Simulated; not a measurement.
System: FeO.

Input

```
crystal:
  lattice:
    - [3.0488587354, 0.0, 0.0]
    - [1.5215942087, 2.6823606015, 0.0]
    - [0.1382020491, 0.2344548864, 5.2676308955]
  atoms:
    - { symbol: Fe, position: [0.5, 0.5, 0.0], spin: 3.54 }
    - { symbol: Fe, position: [0.5, 0.5, 0.5], spin: -3.58 }
    - { symbol: O, position: [0.163763, 0.170933, 0.255701] }
    - { symbol: O, position: [0.836237, 0.829067, 0.744299] }
basis:
  ecutwfc: 420
kpoints:
  mp_grid: { grid: [16, 16, 8] }
hamiltonian:
  xc: pbesol
scf:
  occupations: { method: gaussian, width: 0.1 }
output:
  forces: true
  stress: true
  eigenvalues: true
  populations: true
  write_density: true
  write_potential: true
  elf: true
  volumetric_format: npy
magnetization:
  spin_polarized: true
```

Launched as:

```sh
dft run input.yaml --threads 1 --pin off --max-ram 2560MiB --backend cpu --events-out ev --progress --plain --runs-dir out
```

Below, planes, directions and counts refer to the conventional cell (a = 3.05 Å, b = 3.08 Å, c = 5.27 Å, α = 87.04°, β = 88.50°, γ = 60.44°).

Space group P-1; a cell that goes back to a database of computed crystals (as listed there, or changed since), not necessarily the ambient phase; computed pressure about −21 GPa in this cell; the SCF solution may not be the lowest one; the program warned that another magnetic order may lie lower; spin-polarised.

All numbers below come from an electronic-structure code, DFT PBEsol, scalar-relativistic, plane waves, PAW.

**Predict the valence pseudo-density, electron localisation function and spin density between the atoms.**

Fe–O (2.17 Å): ρ at the midpoint is about 0.41 e/Å³; the ELF peaks at about 0.80 in the valence shell of O, 0.6 Å from its nucleus, and is about 0.15 at the midpoint (no shared electron pair shows on this line).
Fe–O (2.23 Å): ρ at the midpoint is about 0.36 e/Å³; the ELF peaks at about 0.80 in the valence shell of O, 0.6 Å from its nucleus, and is about 0.15 at the midpoint: no shared electron pair shows on this line.
The largest spin moments sit on Fe: +3.2 μB and −3.2 μB in one cell of 4 atoms: ferrimagnetic (opposed moments on unlike sites) in this solution. The cell of the calculation (4 atoms) carries 0.1 μB of net spin moment.

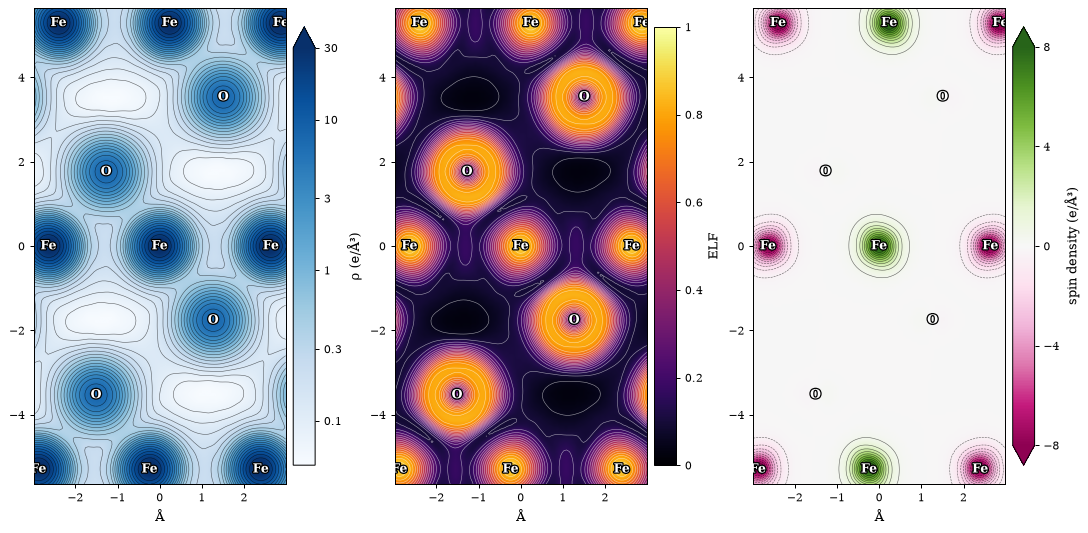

Computed valence pseudo-density, electron localisation function and spin density on the (11̄0) plane of the conventional cell, in this order. 

The density is the valence pseudo-density of a PAW calculation; it isn't the true density close to the nuclei.

Cost: the PBEsol single point behind this (4 atoms in its input) took 4.9 min of wall time on one thread of Arm Neoverse V1, with a peak memory of 1.9 GiB. The host was shared, so the time is rough. The program was a development build.
